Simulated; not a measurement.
# Geometry relaxation of C₁₂O (part 1 of 3)

C₁₂O (slab, 13 atoms in the cell), computed with DFT PBE, scalar-relativistic, plane waves, PAW, PAW set soft_1, no spin polarisation.

The structure derives from a Materials Project entry. The input holds or restrains some coordinates. Figures and captions count atoms from 1; the log counts them from 0 in places.

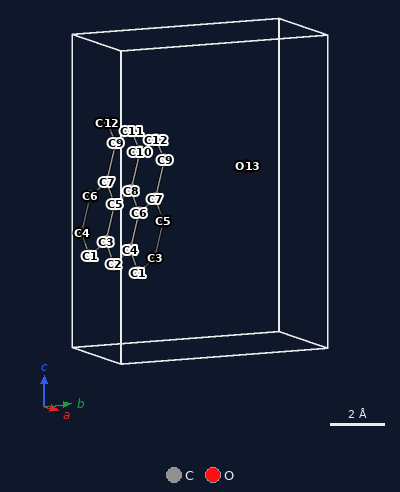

Figure 1. The structure as given in the input (ball-and-stick view of the cell of the calculation, with the vacuum cut short, seen slightly off an axis; neighbours outside the cell are drawn fainter; atoms are numbered from 1 in the order of the input). An atom can appear more than once, as a periodic image.

## Input file
```yaml
crystal:
  lattice:
    - [4.9326910638, 0.0, 0.0]
    - [-1.2331727659, 8.7858796652, 0.0]
    - [0.0, 0.0, 20.2907138818]
  atoms:
    - { symbol: C, position: [0.0197005045, 0.0788020181, 0.197134513] }
    - { symbol: C, position: [0.5197005045, 0.0788020181, 0.197134513] }
    - { symbol: C, position: [0.2746256306, 0.0985025226, 0.2311704222] }
    - { symbol: C, position: [0.7746256306, 0.0985025226, 0.2311704222] }
    - { symbol: C, position: [0.2844758829, 0.1379035317, 0.2992422405] }
    - { symbol: C, position: [0.7844758829, 0.1379035317, 0.2992422405] }
    - { symbol: C, position: [0.0392966979, 0.1571967124, 0.3324023561] }
    - { symbol: C, position: [0.5392966979, 0.1571967124, 0.3324023561] }
    - { symbol: C, position: [0.0496769462, 0.1987212371, 0.4035397332] }
    - { symbol: C, position: [0.5496769462, 0.1987212371, 0.4035397332] }
    - { symbol: C, position: [0.3040736101, 0.2163107364, 0.4332382751] }
    - { symbol: C, position: [0.8040736101, 0.2163107364, 0.4332382751] }
    - { symbol: O, position: [0.5540736101, 0.7163107364, 0.3612841778] }
basis:
  ecutwfc: 420
kpoints:
  mp_grid: { grid: [6, 3, 1] }
hamiltonian:
  xc: pbe
  pseudopotentials: { kind: paw, paw: { folder: soft_1 } }
scf:
  occupations: { method: gaussian, width: 0.1 }
output:
  forces: true
  eigenvalues: true
relax:
  adjacent_minimum: "off"
  f_tol: 0.025
  max_steps: 16
  constraints:
    - { sites: [0, 1, 2, 3, 4, 5, 6, 7, 8, 9, 10, 11] }
    - { sites: [12], fix: xy }
efield:
  axis: 3
  dipole_correction: true
  ramp_width: 0.04
```

Machine: 4 threads of Arm Neoverse N1, 98 GiB of memory available, shared host.

Run as:
```bash
dft run input.yaml --threads 4 --pin off --max-ram 12288MiB --backend cpu --events-out ev --progress --plain --runs-dir out
```

## Output
```
Engine: dft, aarch64-unknown-linux-gnu
Pseudopotentials: kind: paw
Pseudopotential: C, paw, valence charge 4, recommended cutoff 420 eV (normal), [file]
Pseudopotential: O, paw, valence charge 6, recommended cutoff 420 eV (normal), [file]
Functional definition: PBE
  parameter kappa = 0.804
  parameter beta = 0.06672455060314922
  exchange = pbe_x(kappa = kappa, mu = beta*pi^2/3)
  correlation = pbe_c(beta = beta)
Crystal: 13 atoms, lattice volume = 879.360 Å³
Basis set: ecut = 420 eV, 17169 PW (Γ), exchange–correlation on 72×120×288 points (8 copies of the dense FFT grid, shifted against one another)
Bands: 40, of which v1, the nominal top of the filled ones, is band 27 counted from 1 (26 counted from 0)
Symmetry: 1 space group operations
Space group: P1 (ITA 1), of the structure as read, at distance tolerance 9.6e-5 Å
k-points: 10 of 18 (time reversal used)
Non-local potential: C, projectors of the file, l = 0: 2, l = 1: 2, l = 2: 1
Non-local potential: O, projectors of the file, l = 0: 2, l = 1: 2, l = 2: 1
PAW form: soft (Blöchl's): semilocal exchange-correlation on the pseudo side does not see the compensation charge
PAW one-centre angular grid: C, 110 points (default); XC on 64 Gauss nodes
PAW one-centre angular grid: O, 110 points (default); XC on 64 Gauss nodes
Initial wavefunctions: pseudopotential atomic-orbital guess
Functional: x = pbe(κ = 0.804, μ = 0.2195149727645171), c = pbe(β = 0.06672455060314922)
SCF iter   1: F=—  HF=-3565.143449 eV  |F-HF|=—  |Δ(HF+E_count)|=         —  Δρ=5.91e-2  dr2=4.58e1  ethr=3.10e-3  p=0.000 e·Å  D=1.07e-7 V/Å  ΔV_dip=-0.00 eV  dr2_dipole=1.24e-1  V_vac-E_F(+/−)=8.84/8.84 eV  ⟨swp⟩=8.3  Hψ=2062  notcnv=0  defer=23
efield: sawtooth ramp at fractional position 0.7952 (placed from the atoms, in the widest stretch of the axis that holds none; the zero of the levels goes with the place), width 0.0400; the density the first Hamiltonian is built on has a dipole p = 0.000 e·Å; the dipole correction subtracts the counter field D = 1.07e-7 V/Å, which shifts the + side's vacuum level by -0.00 eV against the − side's; the planar-averaged density in the ramp window peaks in size at 3.5e-7 e/Å³
preconditioner: auto → LDOS  [insulator: Δε(μ)=0.123 eV  Ē_g=12.723 eV  σ=0.100 eV  W_gap=0.61  n_scr=84 (ndim 8)  ℏωp=9.1 eV  f_vac=0.745  D(μ)=10.74/eV (n_scr^D=48)  ε∞_Penn≈1.5  β→1.0]
SCF iter   2: F=—  HF=-3563.115379 eV  |F-HF|=—  |Δ(HF+E_count)|=    2.03e0  Δρ=9.54e-2  dr2=1.86e2  ethr=3.10e-3  p=0.031 e·Å  D=6.34e-3 V/Å  ΔV_dip=-0.13 eV  dr2_dipole=6.70e-1  V_vac-E_F(+/−)=6.59/6.72 eV  ⟨swp⟩=4.5  Hψ=1153  notcnv=0  defer=46  recentre
SCF iter   3: F=—  HF=-3579.672442 eV  |F-HF|=—  |Δ(HF+E_count)|=    1.66e1  Δρ=7.20e-2  dr2=7.32e1  ethr=3.10e-3  p=0.146 e·Å  D=3.00e-2 V/Å  ΔV_dip=-0.61 eV  dr2_dipole=7.84e-1  V_vac-E_F(+/−)=6.80/7.41 eV  ⟨swp⟩=3.8  Hψ=1003  notcnv=0  defer=64
SCF iter   4: F=—  HF=-3574.774649 eV  |F-HF|=—  |Δ(HF+E_count)|=    4.90e0  Δρ=5.47e-2  dr2=5.90e1  ethr=3.10e-3  p=0.194 e·Å  D=3.99e-2 V/Å  ΔV_dip=-0.81 eV  dr2_dipole=7.23e-1  V_vac-E_F(+/−)=5.90/6.71 eV  ⟨swp⟩=6.0  Hψ=1052  notcnv=0  defer=47
SCF iter   5: F=—  HF=-3565.904361 eV  |F-HF|=—  |Δ(HF+E_count)|=    8.87e0  Δρ=4.40e-2  dr2=4.18e1  ethr=3.10e-3  p=0.120 e·Å  D=2.47e-2 V/Å  ΔV_dip=-0.50 eV  dr2_dipole=4.12e-1  V_vac-E_F(+/−)=6.44/6.94 eV  ⟨swp⟩=3.7  Hψ=783  notcnv=0  defer=56
SCF iter   6: F=—  HF=-3559.312628 eV  |F-HF|=—  |Δ(HF+E_count)|=    6.59e0  Δρ=2.57e-2  dr2=1.32e1  ethr=3.10e-3  p=0.023 e·Å  D=4.78e-3 V/Å  ΔV_dip=-0.10 eV  dr2_dipole=6.44e-1  V_vac-E_F(+/−)=6.72/6.82 eV  ⟨swp⟩=2.1  Hψ=785  notcnv=0  defer=63
SCF iter   7: F=—  HF=-3561.339394 eV  |F-HF|=—  |Δ(HF+E_count)|=    2.03e0  Δρ=3.98e-2  dr2=3.39e1  ethr=3.10e-3  p=0.050 e·Å  D=1.02e-2 V/Å  ΔV_dip=-0.21 eV  dr2_dipole=8.00e-1  V_vac-E_F(+/−)=6.64/6.85 eV  ⟨swp⟩=3.8  Hψ=602  notcnv=0  defer=47  recentre
SCF iter   8: F=—  HF=-3560.377153 eV  |F-HF|=—  |Δ(HF+E_count)|=   9.62e-1  Δρ=5.81e-2  dr2=6.73e1  ethr=3.10e-3  p=-0.007 e·Å  D=-1.53e-3 V/Å  ΔV_dip=0.03 eV  dr2_dipole=5.34e-1  V_vac-E_F(+/−)=6.17/6.14 eV  ⟨swp⟩=1.8  Hψ=507  notcnv=0  defer=59
SCF iter   9: F=—  HF=-3559.523460 eV  |F-HF|=—  |Δ(HF+E_count)|=   8.54e-1  Δρ=3.73e-2  dr2=2.91e1  ethr=3.10e-3  p=0.012 e·Å  D=2.45e-3 V/Å  ΔV_dip=-0.05 eV  dr2_dipole=5.33e-1  V_vac-E_F(+/−)=6.72/6.77 eV  ⟨swp⟩=3.5  Hψ=573  notcnv=0  defer=40
SCF iter  10: F=—  HF=-3559.364673 eV  |F-HF|=—  |Δ(HF+E_count)|=   1.59e-1  Δρ=3.12e-2  dr2=2.03e1  ethr=3.10e-3  p=0.000 e·Å  D=5.04e-5 V/Å  ΔV_dip=-0.00 eV  dr2_dipole=3.18e-1  V_vac-E_F(+/−)=6.70/6.70 eV  ⟨swp⟩=1.0  Hψ=429  notcnv=0  defer=39
SCF iter  11: F=—  HF=-3560.835685 eV  |F-HF|=—  |Δ(HF+E_count)|=    1.47e0  Δρ=3.93e-2  dr2=3.24e1  ethr=3.10e-3  p=0.019 e·Å  D=3.95e-3 V/Å  ΔV_dip=-0.08 eV  dr2_dipole=5.99e-1  V_vac-E_F(+/−)=6.61/6.69 eV  ⟨swp⟩=1.0  Hψ=340  notcnv=0  defer=39
SCF iter  12: F=—  HF=-3560.109965 eV  |F-HF|=—  |Δ(HF+E_count)|=   7.26e-1  Δρ=3.81e-2  dr2=3.09e1  ethr=3.10e-3  p=0.009 e·Å  D=1.92e-3 V/Å  ΔV_dip=-0.04 eV  dr2_dipole=5.91e-1  V_vac-E_F(+/−)=6.66/6.70 eV  ⟨swp⟩=1.3  Hψ=485  notcnv=0  defer=42
SCF iter  13: F=—  HF=-3559.211377 eV  |F-HF|=—  |Δ(HF+E_count)|=   8.99e-1  Δρ=9.67e-3  dr2=1.48e0  ethr=3.10e-3  p=-0.012 e·Å  D=-2.45e-3 V/Å  ΔV_dip=0.05 eV  dr2_dipole=8.18e-2  V_vac-E_F(+/−)=6.59/6.54 eV  ⟨swp⟩=1.0  Hψ=339  notcnv=0  defer=42
SCF iter  14: F=—  HF=-3559.398032 eV  |F-HF|=—  |Δ(HF+E_count)|=   1.87e-1  Δρ=3.35e-2  dr2=2.39e1  ethr=2.73e-3  p=-0.003 e·Å  D=-6.71e-4 V/Å  ΔV_dip=0.01 eV  dr2_dipole=4.76e-1  V_vac-E_F(+/−)=6.70/6.69 eV  ⟨swp⟩=1.3  Hψ=484  notcnv=0  defer=41  recentre
SCF iter  15: F=—  HF=-3559.207617 eV  |F-HF|=—  |Δ(HF+E_count)|=   1.90e-1  Δρ=7.56e-3  dr2=1.19e0  ethr=2.73e-3  p=-0.009 e·Å  D=-1.95e-3 V/Å  ΔV_dip=0.04 eV  dr2_dipole=5.83e-3  V_vac-E_F(+/−)=6.63/6.59 eV  ⟨swp⟩=1.3  Hψ=352  notcnv=0  defer=41
SCF iter  16: F=—  HF=-3559.220171 eV  |F-HF|=—  |Δ(HF+E_count)|=   1.26e-2  Δρ=1.31e-2  dr2=3.68e0  ethr=2.21e-3  p=-0.012 e·Å  D=-2.56e-3 V/Å  ΔV_dip=0.05 eV  dr2_dipole=1.10e-1  V_vac-E_F(+/−)=6.57/6.52 eV  ⟨swp⟩=1.1  Hψ=481  notcnv=0  defer=44  recentre
SCF iter  17: F=—  HF=-3559.203735 eV  |F-HF|=—  |Δ(HF+E_count)|=   1.64e-2  Δρ=5.41e-3  dr2=5.87e-1  ethr=2.21e-3  p=-0.008 e·Å  D=-1.63e-3 V/Å  ΔV_dip=0.03 eV  dr2_dipole=1.85e-3  V_vac-E_F(+/−)=6.62/6.59 eV  ⟨swp⟩=1.1  Hψ=350  notcnv=0  defer=44
SCF iter  18: F=—  HF=-3559.238675 eV  |F-HF|=—  |Δ(HF+E_count)|=   3.49e-2  Δρ=1.73e-2  dr2=6.32e0  ethr=1.09e-3  p=-0.006 e·Å  D=-1.15e-3 V/Å  ΔV_dip=0.02 eV  dr2_dipole=1.06e-1  V_vac-E_F(+/−)=6.65/6.63 eV  ⟨swp⟩=1.3  Hψ=352  notcnv=0  defer=48  recentre
SCF iter  19: F=—  HF=-3559.201402 eV  |F-HF|=—  |Δ(HF+E_count)|=   3.73e-2  Δρ=3.56e-3  dr2=2.65e-1  ethr=1.09e-3  p=-0.007 e·Å  D=-1.40e-3 V/Å  ΔV_dip=0.03 eV  dr2_dipole=9.84e-4  V_vac-E_F(+/−)=6.62/6.59 eV  ⟨swp⟩=1.4  Hψ=390  notcnv=0  defer=47
SCF iter  20: F=—  HF=-3559.200734 eV  |F-HF|=—  |Δ(HF+E_count)|=   6.69e-4  Δρ=2.88e-3  dr2=1.74e-1  ethr=4.91e-4  p=-0.007 e·Å  D=-1.53e-3 V/Å  ΔV_dip=0.03 eV  dr2_dipole=5.48e-3  V_vac-E_F(+/−)=6.60/6.56 eV  ⟨swp⟩=1.0  Hψ=443  notcnv=0  defer=47
SCF iter  21: F=—  HF=-3559.200020 eV  |F-HF|=—  |Δ(HF+E_count)|=   7.14e-4  Δρ=1.38e-3  dr2=3.01e-2  ethr=3.22e-4  p=-0.007 e·Å  D=-1.49e-3 V/Å  ΔV_dip=0.03 eV  dr2_dipole=1.08e-3  V_vac-E_F(+/−)=6.60/6.57 eV  ⟨swp⟩=1.0  Hψ=349  notcnv=0  defer=47
SCF iter  22: F=—  HF=-3559.199825 eV  |F-HF|=—  |Δ(HF+E_count)|=   1.94e-4  Δρ=1.44e-4  dr2=2.54e-4  ethr=5.57e-5  p=-0.008 e·Å  D=-1.58e-3 V/Å  ΔV_dip=0.03 eV  dr2_dipole=3.63e-5  V_vac-E_F(+/−)=6.60/6.57 eV  ⟨swp⟩=1.0  Hψ=349  notcnv=0  defer=47
SCF iter  23: F=—  HF=-3559.199859 eV  |F-HF|=—  |Δ(HF+E_count)|=   3.40e-5  Δρ=9.32e-5  dr2=3.37e-5  ethr=4.70e-7  p=-0.008 e·Å  D=-1.69e-3 V/Å  ΔV_dip=0.03 eV  dr2_dipole=9.74e-7  V_vac-E_F(+/−)=6.60/6.56 eV  ⟨swp⟩=1.0  Hψ=350  notcnv=0  defer=47
SCF iter  24: F=—  HF=-3559.199866 eV  |F-HF|=—  |Δ(HF+E_count)|=   6.74e-6  Δρ=7.42e-5  dr2=3.59e-5  ethr=6.24e-8  p=-0.009 e·Å  D=-1.77e-3 V/Å  ΔV_dip=0.04 eV  dr2_dipole=5.29e-8  V_vac-E_F(+/−)=6.60/6.56 eV  ⟨swp⟩=1.0  Hψ=349  notcnv=0  defer=47
SCF iter  25: F=-3559.199863 eV  HF=-3559.199867 eV  |F-HF|=3.45e-6  |Δ(HF+E_count)|=   4.40e-7  Δρ=5.22e-5  dr2=9.82e-6  ethr=2.89e-8  p=-0.009 e·Å  D=-1.80e-3 V/Å  ΔV_dip=0.04 eV  dr2_dipole=1.66e-7  V_vac-E_F(+/−)=6.60/6.56 eV  ⟨swp⟩=26.6  Hψ=2874  notcnv=0
SCF 1 converged in 25 iterations: F = -3559.199863 eV  dr2 = 9.82e-6
  greatest PAW one-centre occupation: 0.884 electrons in one spin orbital (limit 2), on the O atom at site 12 (counted from 0), in its partial waves of l = 0
relax step   1: F+E_penalty+E_count = -3559.19986312 eV  Δ(F+E_penalty+E_count) = +0.000e0 eV  max|allowed force component| = 2.909e-2 eV/Å  Δτ_max = 0.0000 Å  (25 SCF iters, dr2 threshold 1.56e-5 eV, accepted)
Initial density: handed on by an earlier stage of this run
Initial wavefunctions: those handed on with the density
iter 1 solved again at ethr=2.68e-5 eV; its pass at ethr=3.10e-3 eV (dr2=1.44e-2 eV) is discarded
SCF iter   1: F=—  HF=-3559.201517 eV  |F-HF|=—  |Δ(HF+E_count)|=         —  Δρ=8.48e-4  dr2=1.46e-2  ethr=2.68e-5  p=-0.009 e·Å  D=-1.80e-3 V/Å  ΔV_dip=0.04 eV  dr2_dipole=1.10e-4  V_vac-E_F(+/−)=6.60/6.57 eV  ⟨swp⟩=1.0  Hψ=1050  notcnv=0  defer=51
efield: sawtooth ramp at fractional position 0.7952 (handed on by an earlier solve), width 0.0400; the density the first Hamiltonian is built on has a dipole p = -0.009 e·Å; the dipole correction subtracts the counter field D = -1.80e-3 V/Å, which shifts the + side's vacuum level by +0.04 eV against the − side's; the planar-averaged density in the ramp window peaks in size at 4.9e-7 e/Å³
preconditioner: auto → LDOS  [metal: Δε(μ)=0.071 eV  Ē_g=11.994 eV  σ=0.100 eV  W_gap=0.35  n_scr=84 (ndim 8)  ℏωp=9.2 eV  f_vac=0.764  D(μ)=40.35/eV (n_scr^D=368)  β→1.0]
SCF iter   2: F=—  HF=-3559.201100 eV  |F-HF|=—  |Δ(HF+E_count)|=   4.17e-4  Δρ=7.91e-4  dr2=1.65e-3  ethr=2.68e-5  p=-0.007 e·Å  D=-1.51e-3 V/Å  ΔV_dip=0.03 eV  dr2_dipole=4.04e-9  V_vac-E_F(+/−)=6.59/6.56 eV  ⟨swp⟩=1.1  Hψ=346  notcnv=0  defer=51
SCF iter   3: F=—  HF=-3559.201283 eV  |F-HF|=—  |Δ(HF+E_count)|=   1.83e-4  Δρ=1.27e-3  dr2=4.13e-3  ethr=3.05e-6  p=-0.007 e·Å  D=-1.45e-3 V/Å  ΔV_dip=0.03 eV  dr2_dipole=1.37e-10  V_vac-E_F(+/−)=6.59/6.56 eV  ⟨swp⟩=1.0  Hψ=345  notcnv=0  defer=51  recentre
SCF iter   4: F=—  HF=-3559.201103 eV  |F-HF|=—  |Δ(HF+E_count)|=   1.80e-4  Δρ=9.99e-5  dr2=6.69e-5  ethr=3.05e-6  p=-0.007 e·Å  D=-1.37e-3 V/Å  ΔV_dip=0.03 eV  dr2_dipole=1.71e-7  V_vac-E_F(+/−)=6.59/6.57 eV  ⟨swp⟩=1.0  Hψ=345  notcnv=0  defer=51
SCF iter   5: F=—  HF=-3559.201199 eV  |F-HF|=—  |Δ(HF+E_count)|=   9.60e-5  Δρ=4.63e-4  dr2=5.50e-4  ethr=1.24e-7  p=-0.006 e·Å  D=-1.16e-3 V/Å  ΔV_dip=0.02 eV  dr2_dipole=4.42e-7  V_vac-E_F(+/−)=6.59/6.57 eV  ⟨swp⟩=2.0  Hψ=589  notcnv=0  defer=51
SCF iter   6: F=—  HF=-3559.201171 eV  |F-HF|=—  |Δ(HF+E_count)|=   2.79e-5  Δρ=9.05e-5  dr2=3.44e-5  ethr=1.24e-7  p=-0.005 e·Å  D=-1.10e-3 V/Å  ΔV_dip=0.02 eV  dr2_dipole=3.86e-7  V_vac-E_F(+/−)=6.59/6.57 eV  ⟨swp⟩=2.0  Hψ=355  notcnv=0  defer=51
SCF iter   7: F=—  HF=-3559.201170 eV  |F-HF|=—  |Δ(HF+E_count)|=   1.19e-6  Δρ=3.61e-5  dr2=7.78e-6  ethr=6.37e-8  p=-0.005 e·Å  D=-9.74e-4 V/Å  ΔV_dip=0.02 eV  dr2_dipole=7.30e-7  V_vac-E_F(+/−)=6.59/6.57 eV  ⟨swp⟩=1.0  Hψ=345  notcnv=0  defer=51
SCF iter   8: F=—  HF=-3559.201170 eV  |F-HF|=—  |Δ(HF+E_count)|=   2.80e-8  Δρ=4.10e-5  dr2=7.91e-6  ethr=1.44e-8  p=-0.005 e·Å  D=-9.55e-4 V/Å  ΔV_dip=0.02 eV  dr2_dipole=6.50e-7  V_vac-E_F(+/−)=6.59/6.57 eV  ⟨swp⟩=1.0  Hψ=345  notcnv=0  defer=51
SCF iter   9: F=—  HF=-3559.201172 eV  |F-HF|=—  |Δ(HF+E_count)|=   2.08e-6  Δρ=1.46e-5  dr2=1.45e-6  ethr=1.44e-8  p=-0.004 e·Å  D=-9.13e-4 V/Å  ΔV_dip=0.02 eV  dr2_dipole=1.64e-7  V_vac-E_F(+/−)=6.59/6.57 eV  ⟨swp⟩=1.0  Hψ=345  notcnv=0  defer=51
SCF iter  10: F=—  HF=-3559.201171 eV  |F-HF|=—  |Δ(HF+E_count)|=   6.50e-7  Δρ=1.15e-5  dr2=4.36e-7  ethr=2.69e-9  p=-0.004 e·Å  D=-8.94e-4 V/Å  ΔV_dip=0.02 eV  dr2_dipole=2.09e-8  V_vac-E_F(+/−)=6.59/6.57 eV  ⟨swp⟩=1.0  Hψ=345  notcnv=0  defer=51
SCF iter  11: F=—  HF=-3559.201170 eV  |F-HF|=—  |Δ(HF+E_count)|=   7.11e-7  Δρ=6.39e-6  dr2=1.56e-7  ethr=8.08e-10  p=-0.004 e·Å  D=-8.90e-4 V/Å  ΔV_dip=0.02 eV  dr2_dipole=1.01e-8  V_vac-E_F(+/−)=6.59/6.57 eV  ⟨swp⟩=1.0  Hψ=345  notcnv=0  defer=51
SCF iter  12: F=-3559.201174 eV  HF=-3559.201172 eV  |F-HF|=1.86e-6  |Δ(HF+E_count)|=   1.76e-6  Δρ=4.25e-6  dr2=7.44e-8  ethr=1.85e-10  p=-0.004 e·Å  D=-8.93e-4 V/Å  ΔV_dip=0.02 eV  dr2_dipole=3.12e-9  V_vac-E_F(+/−)=6.59/6.57 eV  ⟨swp⟩=12.7  Hψ=1747  notcnv=0
SCF 2 converged in 12 iterations: F = -3559.201174 eV  dr2 = 7.44e-8
relax step   2: F+E_penalty+E_count = -3559.20117400 eV  Δ(F+E_penalty+E_count) = -1.311e-3 eV  max|allowed force component| = 2.751e-2 eV/Å  Δτ_max = 0.0461 Å  (12 SCF iters, accepted)
[... from here on the SCF iterations and repeated set-up lines of each step are left out, up to the last step ...]
SCF 3 converged in 21 iterations: F = -3559.205864 eV  dr2 = 4.70e-8
relax step   3: F+E_penalty+E_count = -3559.20586407 eV  Δ(F+E_penalty+E_count) = -4.690e-3 eV  max|allowed force component| = 2.057e-2 eV/Å  Δτ_max = 0.1950 Å  (21 SCF iters, accepted)
SCF 4 converged in 20 iterations: F = -3559.209192 eV  dr2 = 4.06e-8
relax step   4: F+E_penalty+E_count = -3559.20919244 eV  Δ(F+E_penalty+E_count) = -3.328e-3 eV  max|allowed force component| = 1.357e-2 eV/Å  Δτ_max = 0.1950 Å  (20 SCF iters, accepted)
SCF 5 converged in 19 iterations: F = -3559.211166 eV  dr2 = 7.36e-8
relax step   5: F+E_penalty+E_count = -3559.21116621 eV  Δ(F+E_penalty+E_count) = -1.974e-3 eV  max|allowed force component| = 6.689e-3 eV/Å  Δτ_max = 0.1950 Å  (19 SCF iters, accepted)
iter 1 solved again at ethr=1.37e-3 eV; its pass at ethr=3.10e-3 eV (dr2=7.41e-1 eV) is discarded
```

Run time: the PBE relaxation behind this (13 atoms in its input) needed 2.5 min (wall time) on 4 threads of Arm Neoverse N1. The machine was shared, and the program was a development build.
